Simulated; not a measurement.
# Pt: single-point calculation

The run: single-point calculation of Pt (slab, 5 atoms in the cell). Method and program: DFT, r2SCAN, plane waves, PAW, spin-polarised.

The structure derives from an entry of the Crystallography Open Database. Some settings of this run were made unusual or wrong on purpose. Figures and captions count atoms from 1; the log counts them from 0 in places.

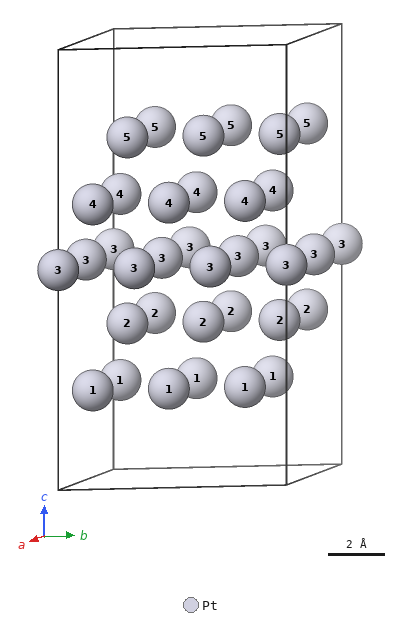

**Figure 1.** The structure (spheres-only view of the 2 × 3 repeat of the cell, with the vacuum cut short, seen slightly off an axis; atoms are numbered from 1 in the order of the input).

### Input file
```yaml
crystal:
  lattice:
    - [2.7861568203, 0.0, 0.0]
    - [-1.3930784101, 2.4128825853, 0.0]
    - [0.0, 0.0, 24.0995500708]
  atoms:
    - { symbol: Pt, position: [0.6666666667, 0.3333333333, 0.3111560792] }
    - { symbol: Pt, position: [0.3333333333, 0.6666666667, 0.4066088956] }
    - { symbol: Pt, position: [0.0, 0.0, 0.4999999954] }
    - { symbol: Pt, position: [0.6666666667, 0.3333333333, 0.5933911008] }
    - { symbol: Pt, position: [0.3333333333, 0.6666666667, 0.688843929] }
basis:
  ecutwfc: 500
kpoints:
  mp_grid: { grid: [15, 15, 1] }
hamiltonian:
  xc: r2scan
scf:
  occupations: { method: gaussian, width: 0.1 }
  max_iter: 50
output:
  forces: true
  eigenvalues: true
efield:
  axis: 3
  dipole_correction: true
  ramp_width: 0.04
magnetization:
  spin_polarized: true
  initial_magnetization: 15
```

Machine: 1 thread of Intel Xeon @ 2.70GHz, 189 GiB of memory available, shared host.

Command:
```bash
dft run input.yaml --threads 1 --pin off --max-ram 2560MiB --backend cpu --events-out ev --progress --plain --runs-dir out
```

### What the program printed
```
Warning: where an SCF of this run starts from atoms to list the orders of its open shells, Pt (sites 0, 1, 2, 3, 4, from 0) starts with 1.00 μB on its 5d shell and 1.00 μB on its 6s shell, in the place of the 3.00 μB that the deck gives it: its open shells can hold no more by Hund's first rule. To start from spheres of the given moment, type scf.initial_density.shell_occupations: []
Engine: dft, x86_64-unknown-linux-gnu
Pseudopotentials: kind: paw
Pseudopotential: Pt, paw, valence charge 18, recommended cutoff 500 eV (meta_gga), Pt.paw
Functional definition: r2SCAN
  parameter k0 = 0.174
  parameter k1 = 0.065
  parameter a1 = 4.9479
  exchange = r2scan_x(k0 = k0, k1 = k1, a1 = a1)
  correlation = r2scan_c
Crystal: 5 atoms, lattice volume = 162.013 Å³
Basis set: ecut = 500 eV, 4095 PW (Γ), exchange–correlation on 96×96×720 points (64 copies of the dense FFT grid, shifted against one another)
Bands: 63, of which v1, the nominal top of the filled ones, is band 45 counted from 1 (44 counted from 0)
Symmetry: 6 space group operations
k-points: 27 of 225 (time reversal used)
Non-local potential: Pt, projectors of the file, l = 0: 3, l = 1: 2, l = 2: 2, l = 3: 1
PAW form: soft (Blöchl's): semilocal exchange-correlation on the pseudo side does not see the compensation charge
PAW frozen core: Pt, regenerated for the run's functional (the file was generated under x = pbe(κ = 0.804, μ = 0.2195149727645171), c = pbe(β = 0.06672455060314922))
PAW one-centre angular grid: Pt, 590 points (default); XC on 160 Gauss nodes
Initial density: superposition of atomic densities (neutral atoms: chi_scale 0, normalization atom)
Starting moments: Σ|m| = 15 μB on 5 of 5 sites
Initial wavefunctions: pseudopotential atomic-orbital guess
Functional: x = r2scan, c = r2scan; τ floored in thin density (d = 2e-4 eV/Å³)
SCF iter   1: F=—  HF=-62644.735725 eV  |F-HF|=—  |Δ(HF+E_count)|=         —  Δρ=6.79e-2 (↑2.06e-2 ↓6.79e-2)  dr2=2.04e1  dr2_τ=4.79e-1  dr2_m=2.35e0  M=15.000 μB ∫|m|=15.000 μB  β_m=0.60  ethr=3.10e-3  p=0.000 e·Å  D=1.53e-12 V/Å  ΔV_dip=-0.00 eV  dr2_dipole=2.72e-9  V_vac-E_F(+/−)=-1.53/-1.53 eV  ⟨swp⟩=11.7  Hψ=17437  notcnv=0  defer=38
Mixer restart at iter 1: flushing history
efield: sawtooth ramp at fractional position 0.9800 (placed from the atoms, in the widest stretch of the axis that holds none; the zero of the levels goes with the place), width 0.0400; the density the first Hamiltonian is built on has a dipole p = 0.000 e·Å; the dipole correction subtracts the counter field D = 1.53e-12 V/Å, which shifts the + side's vacuum level by -0.00 eV against the − side's; the planar-averaged density in the ramp window peaks in size at 1.4e-6 e/Å³
preconditioner: auto → LDOS  [metal: Δε(μ)=0.011 eV  Ē_g=10.342 eV  σ=0.100 eV  W_gap=0.06  n_scr=18 (ndim 8)  ℏωp=20.6 eV  f_vac=0.483  D(μ)=5.58/eV (n_scr^D=18)]
spin=Collinear: LDOS preconditioning applied to the charge; magnetization (m = ρ↑ − ρ↓) channel mixes plain (no charge-response kernel on spin).
SCF iter   2: F=—  HF=-62678.314828 eV  |F-HF|=—  |Δ(HF+E_count)|=         —  Δρ=4.36e-2 (↑4.36e-2 ↓4.26e-2)  dr2=5.37e-1  dr2_τ=8.16e-1  dr2_m=2.62e0  M=4.372 μB ∫|m|=4.373 μB  β_m=0.45  ethr=3.10e-3  p=0.000 e·Å  D=4.00e-6 V/Å  ΔV_dip=-0.00 eV  dr2_dipole=6.38e-9  V_vac-E_F(+/−)=5.66/5.66 eV  ⟨swp⟩=3.2  Hψ=6753  notcnv=0  defer=311
Mixer restart at iter 2: flushing history
SCF iter   3: F=—  HF=-62680.104497 eV  |F-HF|=—  |Δ(HF+E_count)|=    1.79e0  Δρ=2.59e-2 (↑2.59e-2 ↓2.50e-2)  dr2=2.84e-1  dr2_τ=5.34e-3  dr2_m=8.72e-1  M=4.081 μB ∫|m|=4.089 μB  β_m=0.65  ethr=5.96e-4  p=0.000 e·Å  D=5.32e-7 V/Å  ΔV_dip=-0.00 eV  dr2_dipole=8.97e-9  V_vac-E_F(+/−)=5.59/5.59 eV  ⟨swp⟩=3.6  Hψ=6208  notcnv=0  defer=334  κ⁻¹=1.0e0(r=1)
SCF iter   4: F=—  HF=-62682.696377 eV  |F-HF|=—  |Δ(HF+E_count)|=         —  Δρ=2.07e-2 (↑2.07e-2 ↓2.00e-2)  dr2=7.25e-2  dr2_τ=4.82e-2  dr2_m=5.59e-1  M=2.012 μB ∫|m|=2.074 μB  β_m=1.00  ethr=3.15e-4  p=-0.000 e·Å  D=-1.27e-6 V/Å  ΔV_dip=0.00 eV  dr2_dipole=3.57e-10  V_vac-E_F(+/−)=5.89/5.89 eV  ⟨swp⟩=3.0  Hψ=6207  notcnv=0  defer=340  κ⁻¹=1.0e0(r=1)
SCF iter   5: F=—  HF=-62682.574165 eV  |F-HF|=—  |Δ(HF+E_count)|=   1.22e-1  Δρ=2.61e-3 (↑2.41e-3 ↓2.61e-3)  dr2=1.40e-1  dr2_τ=1.07e-3  dr2_m=2.93e-3  M=1.894 μB ∫|m|=2.017 μB  β_m=1.00  ethr=5.56e-5  p=-0.000 e·Å  D=-3.09e-6 V/Å  ΔV_dip=0.00 eV  dr2_dipole=2.66e-8  V_vac-E_F(+/−)=5.99/5.99 eV  ⟨swp⟩=3.0  Hψ=7753  notcnv=0  defer=390  κ⁻¹=1.0e0(r=1)
SCF iter   6: F=—  HF=-62682.557274 eV  |F-HF|=—  |Δ(HF+E_count)|=   1.69e-2  Δρ=1.14e-3 (↑6.31e-4 ↓1.14e-3)  dr2=7.90e-3  dr2_τ=2.69e-4  dr2_m=5.76e-4  M=1.876 μB ∫|m|=2.008 μB  β_m=1.00  ethr=5.56e-5  p=-0.000 e·Å  D=-1.35e-6 V/Å  ΔV_dip=0.00 eV  dr2_dipole=1.02e-8  V_vac-E_F(+/−)=5.82/5.82 eV  ⟨swp⟩=2.1  Hψ=5291  notcnv=0  defer=390  κ⁻¹=5.5e-2(r=2)
SCF iter   7: F=—  HF=-62682.558923 eV  |F-HF|=—  |Δ(HF+E_count)|=   1.65e-3  Δρ=7.72e-4 (↑4.19e-4 ↓7.72e-4)  dr2=1.22e-3  dr2_τ=2.65e-5  dr2_m=1.64e-4  M=1.859 μB ∫|m|=1.991 μB  β_m=1.00  ethr=8.78e-6  p=-0.000 e·Å  D=-7.56e-7 V/Å  ΔV_dip=0.00 eV  dr2_dipole=4.17e-9  V_vac-E_F(+/−)=5.77/5.77 eV  ⟨swp⟩=2.2  Hψ=5178  notcnv=0  defer=390  κ⁻¹=1.2e-3(r=3)
SCF iter   8: F=—  HF=-62682.559338 eV  |F-HF|=—  |Δ(HF+E_count)|=   4.15e-4  Δρ=5.12e-4 (↑3.72e-4 ↓5.12e-4)  dr2=3.39e-4  dr2_τ=1.01e-5  dr2_m=4.82e-5  M=1.836 μB ∫|m|=1.966 μB  β_m=1.00  ethr=1.36e-6  p=-0.000 e·Å  D=-2.03e-7 V/Å  ΔV_dip=0.00 eV  dr2_dipole=1.53e-10  V_vac-E_F(+/−)=5.74/5.74 eV  ⟨swp⟩=2.0  Hψ=5301  notcnv=0  defer=390  κ⁻¹=7.1e-5(r=4)
SCF iter   9: F=—  HF=-62682.559606 eV  |F-HF|=—  |Δ(HF+E_count)|=   2.67e-4  Δρ=2.68e-4 (↑2.68e-4 ↓2.45e-4)  dr2=1.03e-4  dr2_τ=4.64e-6  dr2_m=2.72e-5  M=1.807 μB ∫|m|=1.933 μB  β_m=1.00  ethr=3.77e-7  p=0.000 e·Å  D=8.96e-8 V/Å  ΔV_dip=-0.00 eV  dr2_dipole=8.45e-11  V_vac-E_F(+/−)=5.73/5.73 eV  ⟨swp⟩=2.3  Hψ=5500  notcnv=0  defer=390  κ⁻¹=1.7e-5(r=5)
SCF iter  10: F=—  HF=-62682.559735 eV  |F-HF|=—  |Δ(HF+E_count)|=   1.29e-4  Δρ=1.36e-4 (↑1.20e-4 ↓1.36e-4)  dr2=4.69e-5  dr2_τ=2.01e-6  dr2_m=1.27e-5  M=1.790 μB ∫|m|=1.913 μB  β_m=1.00  ethr=1.14e-7  p=0.000 e·Å  D=2.24e-8 V/Å  ΔV_dip=-0.00 eV  dr2_dipole=4.00e-11  V_vac-E_F(+/−)=5.73/5.73 eV  ⟨swp⟩=2.0  Hψ=5499  notcnv=0  defer=390  κ⁻¹=7.3e-6(r=6)
SCF iter  11: F=—  HF=-62682.559743 eV  |F-HF|=—  |Δ(HF+E_count)|=   7.91e-6  Δρ=5.70e-5 (↑5.16e-5 ↓5.70e-5)  dr2=1.67e-5  dr2_τ=3.13e-7  dr2_m=2.06e-6  M=1.785 μB ∫|m|=1.908 μB  β_m=1.00  ethr=5.21e-8  p=-0.000 e·Å  D=-3.33e-8 V/Å  ΔV_dip=0.00 eV  dr2_dipole=7.43e-12  V_vac-E_F(+/−)=5.73/5.73 eV  ⟨swp⟩=2.8  Hψ=6540  notcnv=0  defer=390  κ⁻¹=3.6e-6(r=7)
SCF iter  12: F=—  HF=-62682.559731 eV  |F-HF|=—  |Δ(HF+E_count)|=   1.18e-5  Δρ=5.28e-5 (↑5.28e-5 ↓4.07e-5)  dr2=8.89e-7  dr2_τ=4.00e-7  dr2_m=3.04e-6  M=1.791 μB ∫|m|=1.914 μB  β_m=1.00  ethr=1.85e-8  p=-0.000 e·Å  D=-4.62e-8 V/Å  ΔV_dip=0.00 eV  dr2_dipole=5.31e-12  V_vac-E_F(+/−)=5.73/5.73 eV  ⟨swp⟩=2.4  Hψ=4883  notcnv=0  defer=390  κ⁻¹=4.4e-7(r=8)
SCF iter  13: F=—  HF=-62682.559738 eV  |F-HF|=—  |Δ(HF+E_count)|=   7.30e-6  Δρ=3.52e-5 (↑3.52e-5 ↓3.25e-5)  dr2=1.95e-7  dr2_τ=2.08e-7  dr2_m=1.61e-6  M=1.797 μB ∫|m|=1.921 μB  β_m=1.00  ethr=9.88e-10  p=-0.000 e·Å  D=-3.32e-8 V/Å  ΔV_dip=0.00 eV  dr2_dipole=4.99e-12  V_vac-E_F(+/−)=5.73/5.73 eV  ⟨swp⟩=3.0  Hψ=6734  notcnv=0  defer=390  κ⁻¹=1.3e-6(r=8)
SCF iter  14: F=—  HF=-62682.559741 eV  |F-HF|=—  |Δ(HF+E_count)|=   2.46e-6  Δρ=1.42e-5 (↑1.42e-5 ↓1.29e-5)  dr2=1.24e-7  dr2_τ=2.71e-8  dr2_m=1.84e-7  M=1.804 μB ∫|m|=1.929 μB  β_m=1.00  ethr=2.17e-10  p=-0.000 e·Å  D=-2.88e-8 V/Å  ΔV_dip=0.00 eV  dr2_dipole=4.35e-14  V_vac-E_F(+/−)=5.73/5.73 eV  ⟨swp⟩=3.4  Hψ=8165  notcnv=0  defer=390  κ⁻¹=1.9e-5(r=8)
SCF iter  15: F=—  HF=-62682.559741 eV  |F-HF|=—  |Δ(HF+E_count)|=   2.11e-7  Δρ=7.42e-6 (↑6.37e-6 ↓7.42e-6)  dr2=4.92e-8  dr2_τ=8.32e-9  dr2_m=5.45e-8  M=1.806 μB ∫|m|=1.931 μB  β_m=1.00  ethr=1.37e-10  p=-0.000 e·Å  D=-2.40e-8 V/Å  ΔV_dip=0.00 eV  dr2_dipole=7.26e-13  V_vac-E_F(+/−)=5.73/5.73 eV  ⟨swp⟩=3.0  Hψ=6660  notcnv=0  defer=390  κ⁻¹=3.8e-5(r=8)
SCF iter  16: F=—  HF=-62682.559741 eV  |F-HF|=—  |Δ(HF+E_count)|=   3.98e-7  Δρ=3.59e-6 (↑3.59e-6 ↓3.16e-6)  dr2=7.93e-9  dr2_τ=2.24e-9  dr2_m=1.40e-8  M=1.805 μB ∫|m|=1.930 μB  β_m=1.00  ethr=5.47e-11  p=-0.000 e·Å  D=-1.70e-8 V/Å  ΔV_dip=0.00 eV  dr2_dipole=2.63e-13  V_vac-E_F(+/−)=5.73/5.73 eV  ⟨swp⟩=2.9  Hψ=6417  notcnv=0  defer=390  κ⁻¹=3.3e-5(r=8)
SCF iter  17: F=—  HF=-62682.559741 eV  |F-HF|=—  |Δ(HF+E_count)|=   1.04e-7  Δρ=2.22e-6 (↑2.22e-6 ↓1.98e-6)  dr2=4.02e-9  dr2_τ=7.49e-10  dr2_m=4.89e-9  M=1.803 μB ∫|m|=1.928 μB  β_m=1.00  ethr=8.81e-12  p=-0.000 e·Å  D=-1.21e-8 V/Å  ΔV_dip=0.00 eV  dr2_dipole=7.05e-14  V_vac-E_F(+/−)=5.73/5.73 eV  ⟨swp⟩=3.0  Hψ=7219  notcnv=0  defer=390  κ⁻¹=1.1e-5(r=8)
SCF iter  18: F=—  HF=-62682.559741 eV  |F-HF|=—  |Δ(HF+E_count)|=   3.75e-8  Δρ=2.10e-6 (↑2.03e-6 ↓2.10e-6)  dr2=2.18e-8  dr2_τ=6.05e-10  dr2_m=3.82e-9  M=1.803 μB ∫|m|=1.928 μB  β_m=1.00  ethr=4.47e-12  p=-0.000 e·Å  D=-7.47e-9 V/Å  ΔV_dip=0.00 eV  dr2_dipole=2.51e-13  V_vac-E_F(+/−)=5.73/5.73 eV  ⟨swp⟩=12.6  Hψ=17765  notcnv=0  κ⁻¹=7.6e-6(r=8)
SCF iter  19: F=-62682.559741 eV  HF=-62682.559741 eV  |F-HF|=1.60e-9  |Δ(HF+E_count)|=   1.31e-8  Δρ=8.00e-7 (↑7.19e-7 ↓8.00e-7)  dr2=6.66e-10  dr2_τ=9.56e-11  dr2_m=7.27e-10  M=1.802 μB ∫|m|=1.927 μB  ethr=4.47e-12  p=-0.000 e·Å  D=-4.58e-9 V/Å  ΔV_dip=0.00 eV  dr2_dipole=4.89e-15  V_vac-E_F(+/−)=5.73/5.73 eV  ⟨swp⟩=7.3  Hψ=12316  notcnv=0
SCF 1 converged in 19 iterations: F = -62682.559741 eV  dr2 = 6.66e-10
  greatest PAW one-centre occupation: 1.000 electrons in one spin orbital (limit 2), on the Pt atom at site 2 (counted from 0), in its partial waves of l = 0
```

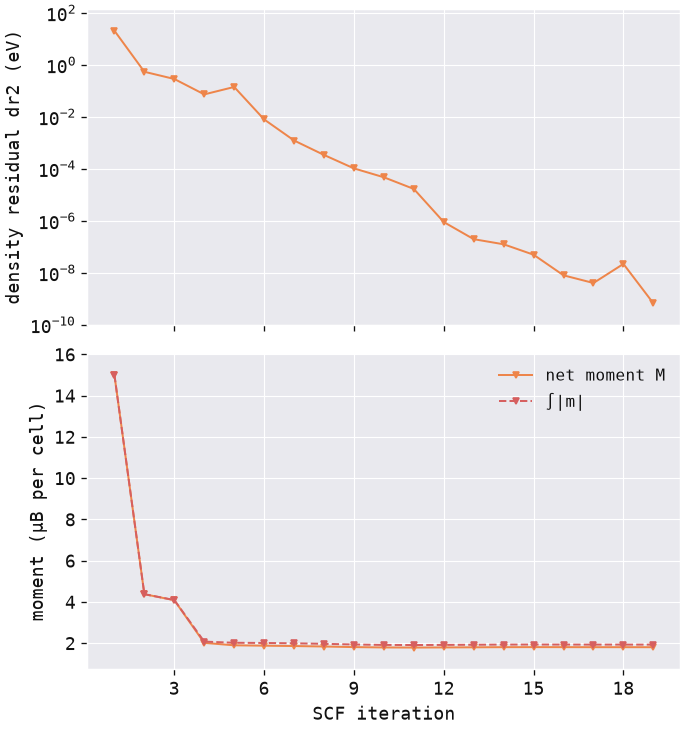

**Figure 2.** Convergence of the self-consistent field: density residual dr2 and magnetic moment against the SCF iteration. The residual comes down, with one marked jump up, by a factor of about 5, at step 18. The net moment goes from 15.0 to 1.8 μB per cell.

```
this state was not tested for a lower state beside it, because the mixer in use, unlike msr1, does not test its closes by its own steps (another_mixer; see scf.mixing.algorithm and scf.lower_state_search)
SCF converged after 19 iterations
Magnetization: 1.8024 μB (45.9012 up, 44.0988 down)
Absolute magnetization: 1.9274 μB (∫|ρ↑−ρ↓|, with the PAW one-centre terms)
Spin contamination: 0.0110 ħ² per cell (⟨S²⟩ above its minimum at these occupations)
Per-site moments (μB) at R_I (Å): [(0.24976963200680308, 1.1492896883720651), (0.41908589921966205, 1.1411522122797149), (0.4722897320490607, 1.1411522122797149), (0.41908618047690577, 1.1411522575711126), (0.2497697014545264, 1.1492896883720651)]
Free energy (F): -62682.559741 eV
Harris-Foulkes:  -62682.559741 eV  (|F-HF|=1.60e-9)
Internal energy: -62682.530429 eV  (E = F + TS)
E sigma→0 (E₀):  -62682.545085 eV
Entropy (-TS):   -0.029312 eV (-5.862 meV/atom)
Fermi energy:    7.655998 eV
Dipole field:    D = -0.000000 V/Å  (p = -0.000000 e·Å, saw-weighted, corrected)
Work function:   Φ+ = 5.7282 eV   Φ− = 5.7282 eV
Levels:          The Fermi level and band energies are counted from a zero that moves with the ramp; work functions are not
--- Per-component energies (eV) ---
  E_band       = -2101.823677
  E_kinetic    = 3185.089021
  E_local      = -132954.031163  (includes V_loc(G=0)·N_el)
  E_nonlocal   = 1011.487613
  E_hartree    = 64860.369377
  E_xc         = -1247.751894
  E_vxc        = -1684.052919  (∫ρ·V_xc dr)
  E_paw        = -47399.796850  (= ΣΔE_a)
  E_vpaw       = -1489.109602  (= ΣTr[D̂ρ^β])
  E_aug_tail   = 0.000751  (compensation charges beyond the density's cutoff)
  E_vtau       = 108.055692  (kinetic-family band-sum trace: ∫τ·v_τ [+ j·A + Jᵃ·Aᵃ] dr)
  E_efield     = 0.000000  (sawtooth field / dipole correction)
  E_vefield    = -0.000000  (∫n·V_field dr)
  E_ewald      = 49863.260189
  E_core_change = -1.157472  (= ΣΔE_core)
  E_smearing   = -0.029312  (= −TS)
  E_closure    = -0.000000  (closes the sum)
  Σ components = -62682.559741   (vs F -62682.559741, Δ=0.00e0)
--- Forces (eV/Å), atoms counted from 1 ---
  atom   1  Pt     0.00000000    -0.00000000     0.00759613
  atom   2  Pt     0.00000000    -0.00000000    -0.03396606
  atom   3  Pt     0.00000000     0.00000000     0.00000096
  atom   4  Pt     0.00000000     0.00000000     0.03396686
  atom   5  Pt     0.00000000     0.00000000    -0.00759790
  max |Σ_I F_I| component: 9.71e-9 eV/Å
--- Band table (eV; the first three rows and the last of 54) ---
  k-point 0 ↑: bands = ["-93.1497", "-92.9646", "-92.9636", "-92.4221", "-92.4221", "-46.9907", "-46.6771", "-46.6068", "-46.6068", "-46.5724", "-46.4379", "-46.4379", "-46.4334", "-46.4334", "-45.9607", "-45.9607", "-45.9607", "-45.9607", "-45.8745", "-45.8737", "-2.3339", "-1.2290", "-0.2347", "0.3395", "0.4417", "3.4451", "3.5808", "3.5964", "3.5964", "3.6937", "3.6937", "3.9410", "3.9410", "4.0393", "4.4374", "4.4374", "4.4686", "4.4686", "5.1967", "5.7126", "5.7126", "5.9486", "5.9486", "6.4663", "6.4663", "7.1132", "7.1132", "7.4139", "7.4139", "7.4934", "8.3249", "13.2133", "13.6442", "14.3421", "15.9550", "16.0516", "18.5122", "18.9555", "21.5003", "22.1981", "23.0451", "23.5201", "24.0727"]
  k-point 1 ↑: bands = ["-93.1487", "-92.9636", "-92.9626", "-92.4211", "-92.4211", "-46.9862", "-46.6822", "-46.6154", "-46.6111", "-46.5742", "-46.4526", "-46.4497", "-46.4419", "-46.4371", "-45.9766", "-45.9766", "-45.9647", "-45.9646", "-45.8727", "-45.8721", "-2.1722", "-1.0709", "-0.0750", "0.4898", "0.6008", "3.3145", "3.3563", "3.5266", "3.7048", "3.7815", "3.8134", "3.8534", "4.0472", "4.0583", "4.3752", "4.4211", "4.5344", "4.5821", "4.9029", "5.5947", "5.6036", "5.9890", "6.0167", "6.4610", "6.4634", "6.6622", "7.0033", "7.1123", "7.4218", "8.1983", "9.1292", "13.3151", "13.7638", "14.4166", "16.0230", "16.1552", "18.6276", "19.0360", "21.6289", "22.3073", "23.2756", "23.7534", "24.2557"]
  k-point 2 ↑: bands = ["-93.1457", "-92.9607", "-92.9598", "-92.4182", "-92.4182", "-46.9737", "-46.7087", "-46.6279", "-46.6230", "-46.5806", "-46.4971", "-46.4906", "-46.4532", "-46.4476", "-46.0213", "-46.0213", "-45.9757", "-45.9757", "-45.8680", "-45.8676", "-1.7079", "-0.6265", "0.3662", "0.9004", "1.0385", "2.9233", "3.1075", "3.2875", "3.6712", "3.7880", "3.9429", "3.9962", "4.0790", "4.2161", "4.3969", "4.3976", "4.4702", "4.7761", "4.9075", "5.3440", "5.4857", "5.8188", "5.9758", "6.0070", "6.4069", "6.4615", "7.1073", "7.4429", "7.4916", "9.0954", "10.3703", "13.6098", "14.1232", "14.6414", "16.2562", "16.4661", "18.9667", "19.2692", "21.9746", "22.5677", "23.6938", "24.3627", "24.4323"]
  k-point 26 ↓: bands = ["-92.7751", "-92.6320", "-92.6320", "-92.2223", "-92.2223", "-46.4832", "-46.4832", "-46.4416", "-46.3249", "-46.3186", "-46.3186", "-46.2291", "-46.2039", "-46.2039", "-46.0142", "-46.0138", "-45.9979", "-45.9979", "-45.5837", "-45.5837", "2.0244", "2.0385", "2.0385", "2.5927", "2.5927", "2.7802", "2.9584", "3.2451", "3.2451", "3.8488", "4.0453", "4.0453", "4.7047", "4.7343", "4.7343", "4.7410", "5.6813", "5.6813", "5.9402", "6.1057", "7.2749", "7.2749", "7.5761", "7.6483", "7.6483", "12.7015", "12.7015", "12.8322", "13.5493", "13.5493", "14.5291", "15.0669", "15.0669", "16.2031", "16.7409", "16.7409", "17.3658", "18.7665", "18.7665", "19.4458", "20.8205", "20.8205", "21.2008"]
```

### Outcome

- outcome: converged
- electrons treated: 90
- free energy: −62682.5597 eV
- Fermi energy: 7.656 eV
- gap on the k-point mesh: none (metallic)
- net moment of the cell: 1.80 μB
- integrated absolute moment: 1.93 μB
- largest force (length of the vector): 0.034 eV/Å
- wall time: 2.9 min
- peak memory: 1.1 GiB

### Remarks

A setting was made wrong on purpose: a spin that needn't suit the system (`magnetization`). The run converged; whether the setting changed the result can't be told without a sound run beside it. Notes on the run: no lower state was ruled out.
